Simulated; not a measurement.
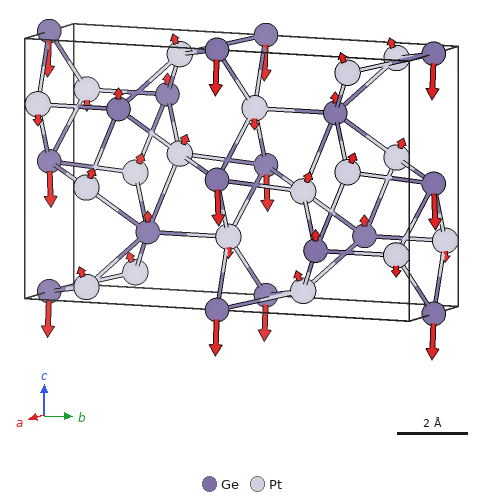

One vibrational mode of a crystal of Ge$_{2}$Pt$_{3}$ at the zone centre. The red arrows are the displacements of the atoms (eigenvector over the root of the mass), of arbitrary overall length and sign. Style: ball-and-stick. Shown: the conventional cell (2 times the calculation's cell), slightly off an axis. Lengths and directions refer to the drawn axes.

Theory: DFT LDA, scalar-relativistic, plane waves, PAW. (plane-wave cutoff 420 eV; k-point mesh 10 × 6 × 6; occupations fermi dirac; smearing width 0.15 eV; no spin polarisation)

The frequencies depend somewhat on the k-mesh and the smearing.

**Give the symmetry, activity and frequency of this mode.**

This is the B₁u mode at 3.23 THz, optical level 9 of 25, counted from below, infrared-active by symmetry. The kinetic energy is shared as Ge 59 %, Pt 41 %. In this calculation the crystal has no gap, so free carriers would screen its infrared response.

Run time: the LDA phonon run behind this needed 17 min (wall time) on 4 threads of virtual AMD Turin (Zen 5), with a peak memory of 7.1 GiB. The host was shared with other jobs. The program was a development build.
